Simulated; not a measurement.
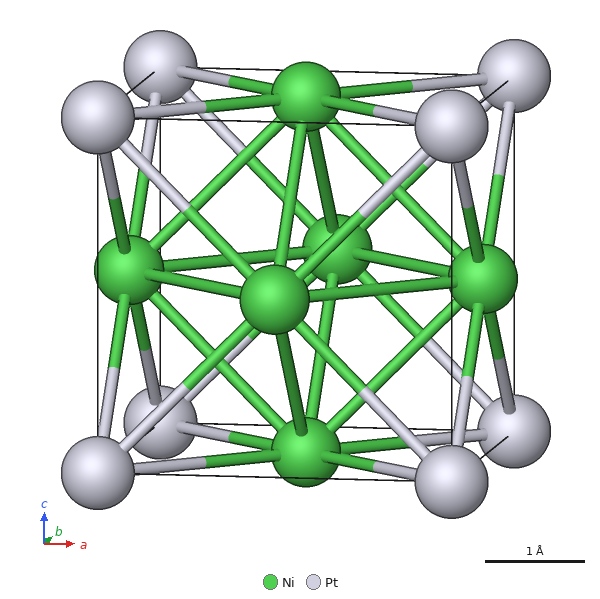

Ball-and-stick model, viewed slightly off an axis. The conventional unit cell is drawn as a box.

The cell is given by a = 3.656 Å, b = 3.656 Å, c = 3.656 Å, α = 90.00°, β = 90.00°, γ = 90.00°.

Connected in the drawing: Ni–Ni up to 2.90 Å, Ni–Pt up to 2.90 Å (cut-off distances).

Q: Which compound is drawn?

A: Ni3Pt. The cell holds 3 Ni, 1 Pt, counting shared atoms by their share.

Q: Give the space group.

A: Pm-3m (No. 221), with Ni on 3c and Pt on 1a.

Q: Identify the structure type.

A: Cu₃Au (L1₂) type.

Q: How do the bonded atoms link up through the crystal?

A: The bonds build a three-dimensional framework.

It derives from a structure listed in the Materials Project. The structure drawn was relaxed with DFT PBE, scalar-relativistic, plane waves, PAW.

Timing: the PBE cell relaxation behind this (4 atoms in its input) needed 5.9 min (wall time) on 2 threads (processor not recorded). The program was a development build.
